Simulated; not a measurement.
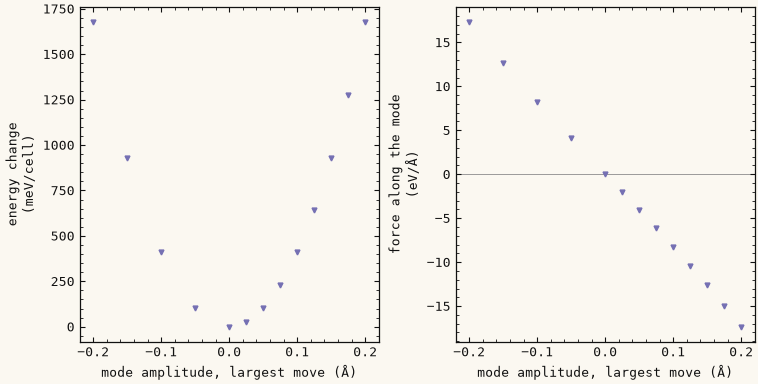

Plotted: energy change and force along the mode against mode amplitude for SiC, space group P6_3mc (No. 186).

Structure:
```
CELL_PARAMETERS angstrom
3.07520 0.00000 0.00000
-1.53760 2.66320 0.00000
0.00000 0.00000 5.04817
ATOMIC_POSITIONS crystal
Si 0.33333 0.66667 0.00460
Si 0.66667 0.33333 0.50460
C 0.33333 0.66667 0.38040
C 0.66667 0.33333 0.88040
```

Displacement pattern for amplitude 1 (x, y, z for each atom, in the order of the cell):
```csv
atom,x,y,z
Si1,-0.30,-0.30,0.00
Si2,-0.30,-0.30,0.00
C3,0.71,0.71,0.00
C4,0.71,0.71,0.00
```

Method: a normal mode of the cell frozen into a crystal at growing amplitude, by plane-wave density functional theory with PAW datasets, free energies less that of the undisturbed cell; scalar-relativistic. Level: r2SCAN, no spin polarisation.

wave cutoff 500 eV; k mesh 12×12×6; occupations Gaussian; smearing width 0.05 eV; k shift (0, 0, 0) (mesh steps); start relaxed.

The points at mode amplitude −0.15, −0.05, 0.1 and 0.2 follow from computed ones by symmetry.

### Is the given structure stable along this path?

Yes: the energy rises on both sides of the starting structure, which is therefore a minimum along this path.

### What does the force along the mode do across the range?

It falls from 17.3 eV/Å at mode amplitude −0.200 Å to −17.3 eV/Å at 0.200 Å, and changes sign near 0.000 Å.

The computed values:

```tsv
mode amplitude, largest move (Å)	energy change (meV/cell)	force along the mode (eV/Å)
-0.200	1678.2	17.3
-0.150	930.4	12.6
-0.100	409.3	8.3
-0.050	101.7	4.1
0.000	0.0	0.0
0.025	25.4	-2.0
0.050	101.7	-4.1
0.075	229.4	-6.1
0.100	409.3	-8.3
0.125	642.5	-10.4
0.150	930.4	-12.6
0.175	1274.9	-14.9
0.200	1678.2	-17.3
```

Cost: 9 of the runs behind this (r2SCAN single point; inputs of 4 atoms) needed 15 to 27 s of wall time each (median 20 s), on 1 to 2 threads of Intel Xeon at 2.5 GHz (Skylake/Cascade Lake) or virtual AMD Turin (Zen 5). Launch command of the longest: `dft run input.yaml --threads 2 --pin off --max-ram 5120MiB --backend cpu --events-out ev --progress --plain --runs-dir out`. The hosts were shared, so the times are rough. The program was a development build.
